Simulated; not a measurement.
Here is a crystal structure:

```
Cr B
1.0
     3.06587    0.00000    0.00000
    -1.53294    2.65512    0.00000
     0.00000    0.00000    3.16910
Cr B
1 2
Direct
  0.00000 0.00000 0.00000
  0.33333 0.66667 0.50000
  0.66667 0.33333 0.50000
```

What does this file describe?

Formula: CrB₂. It belongs to space group P6/mmm (No. 191) and has a primitive hexagonal lattice. The arrangement is known as AlB₂ type. With Z = 1, the cell contains 1 Cr, 2 B. Each Cr is bonded to twelve B at 2.38 Å. B is coordinated by six Cr and three B (2.38 Å to Cr, 1.77 Å to B). The bonds build a three-dimensional framework.

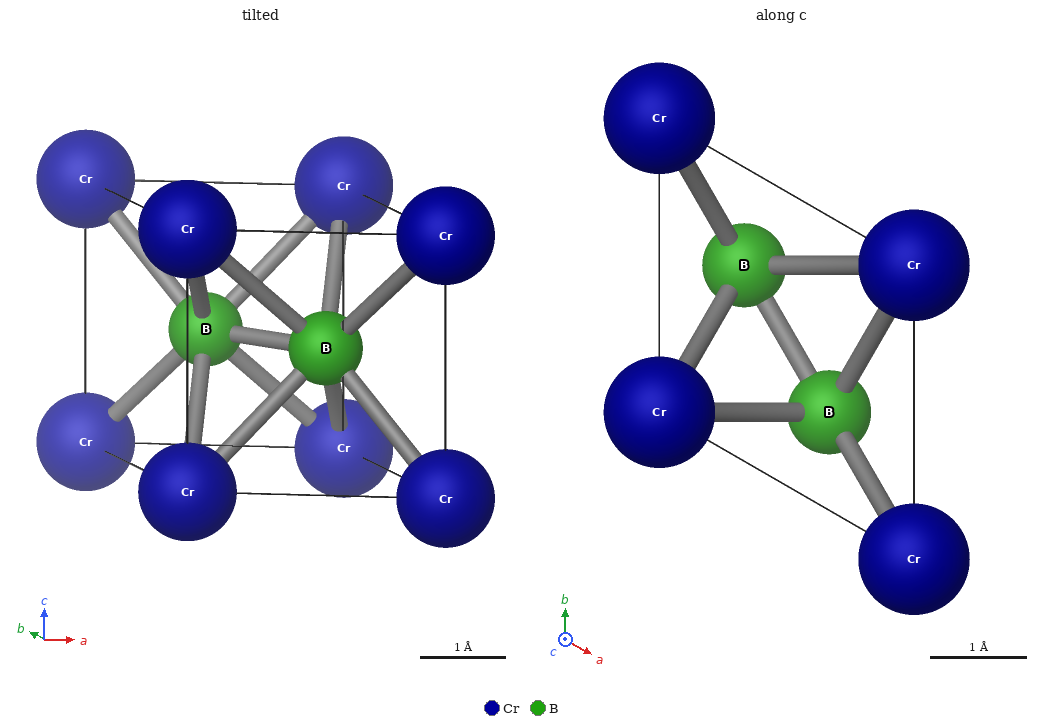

The image is a ball-and-stick drawing of a crystal, viewed slightly off an axis and along the c axis. Thin lines show the conventional unit cell, with boundary atoms drawn in all their periodic places. Colours: chromium blue, boron green.

The initial geometry was a structure as deposited in the Crystallography Open Database. The cell was then strained or its atoms displaced on purpose. A calculation with the program used it as input.

At this level of theory the cell isn't at rest (stretched, at -40 GPa), so its distances can differ from those at equilibrium, the more so the softer the solid.

The run behind this (3 atoms in its input) took 1.6 s (wall time) on 2 threads of Arm Neoverse V1, with a peak memory of 0.32 GiB. Launch command: `dft run input.yaml --threads 2 --pin off --max-ram 6144MiB --backend cpu --events-out ev --progress --plain --runs-dir out`. The host was shared, and the program was a development build.
